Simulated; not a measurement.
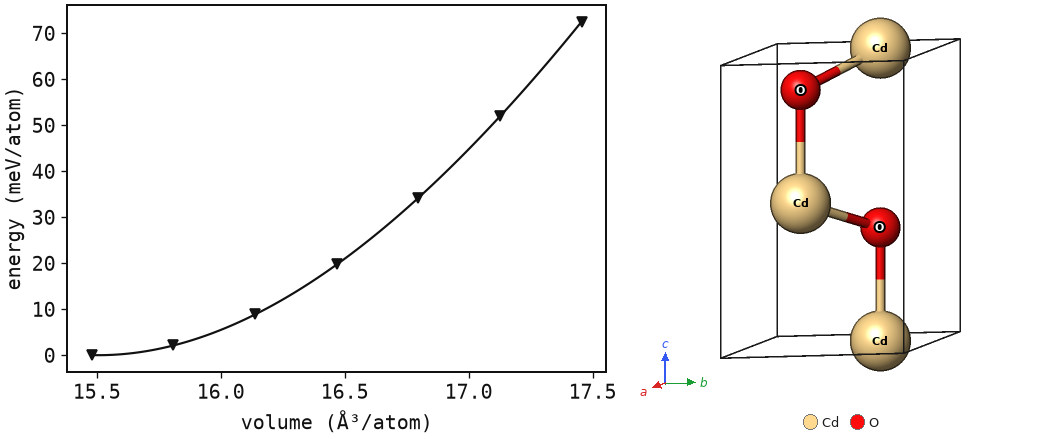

The figure shows the energy against volume for CdO, space group P6_3mc (No. 186). The conventional cell is drawn beside the plot.

Starting cell:
```xyz
4
Lattice="3.6439 0.0000 0.0000 -1.8219 3.1557 0.0000 0.0000 0.0000 5.7285" Properties=species:S:1:pos:R:3 pbc="T T T"
Cd    0.0000    2.1038    5.7208
Cd    1.8219    1.0519    2.8566
O     0.0000    2.1038    2.2126
O     1.8219    1.0519    5.0768
```

How it was computed, with an electronic-structure code: all-electron LAPW DFT, no spin polarisation; energies at scaled volumes of the given cell, shape and fractions fixed, counted from the fit's minimum, third-order Birch-Murnaghan fit. Level: LDA.

- k mesh: 8×8×5
- occupations: Fermi–Dirac
- smearing width: 0.05 eV
- potentials: all electron LAPW, scalar relativistic
- program settings: basis error eV/atom 0.002

This calculation gives: equilibrium volume 15.51 Å³/atom and bulk modulus 119 GPa.

Now the level changes from LDA to PBEsol. Predict the effect.

The equilibrium volume rises from 15.51 to 16.11 Å³/atom (+3.9 %) and the bulk modulus falls from 119 to 106 GPa (−11 %).

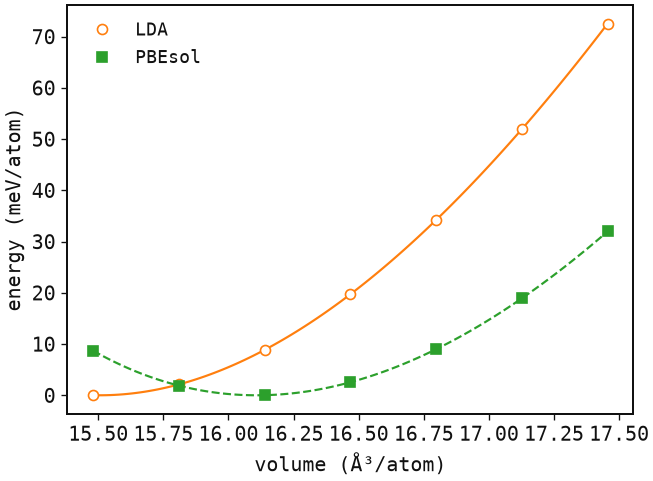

The two results together.

For LDA, limits of the calculation: the fit and the printed pressures may not fully agree, or the minimum may lie near the end of the range; the atomic fractions, and in a volume scan the shape, are frozen while scaling, which makes layered, chain and framework solids too stiff.

For PBEsol, limits of the calculation: the atomic fractions, and in a volume scan the shape, are frozen while scaling, which makes layered, chain and framework solids too stiff.

V0 and the bulk modulus come from third-order Birch–Murnaghan fits.

Wall times with 4 atoms in the input: LDA equation of state, 3.8 min; PBEsol equation of state, 4.1 min. They ran on 2 threads of Arm Neoverse V1. The times give a sense of scale, and aren't a controlled comparison. The hosts were shared, so the times are rough. The program was a development build.
